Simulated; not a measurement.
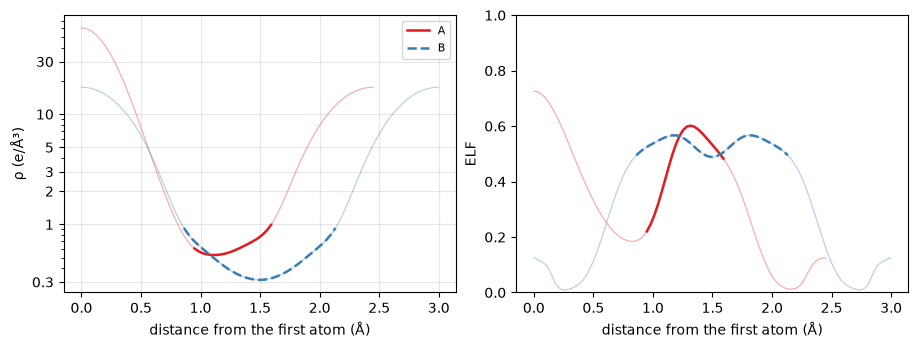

Figure 1: NiTe2. Valence electron density and ELF along straight lines between neighbouring atoms. Thin, pale parts lie inside the atomic spheres.

Space group P-3m1; computed pressure about 30 GPa in this cell; the program warned that a starting moment wasn't kept; spin-polarised, but the moments vanished.

Theory: Kohn-Sham DFT of a periodic cell, r2SCAN, built-in PAW.

In a PAW calculation such maps are meaningful between the atoms, not at the nuclei.

```
Te Ni
1.0
     3.63073    0.00000    0.00000
    -1.81537    3.14431    0.00000
     0.00000    0.00000    4.66827
Te Ni
2 1
Direct
  0.66667 0.33333 0.72885
  0.33333 0.66667 0.27115
  0.00000 0.00000 0.00000
```

### Which curve belongs to which contact (Ni–Te and Te–Te)? The first atom named is at distance zero.

Curve A: Ni–Te (2.45 Å): ρ at the midpoint is about 0.55 e/Å³; the ELF reaches about 0.60 near the midpoint. Curve B: Te–Te (2.99 Å): the density is about 0.31 e/Å³ at the midpoint; the ELF is about 0.50 at the midpoint.

The r2SCAN cell relaxation behind this (3 atoms in its input) needed 2.6 min (wall time) on 2 threads of Arm Neoverse V2, with a peak memory of 0.66 GiB. Command: `dft run input.yaml --threads 2 --pin off --max-ram 5632MiB --backend cpu --events-out ev --progress --plain --runs-dir out`. The host was shared with other jobs. The program was a development build.
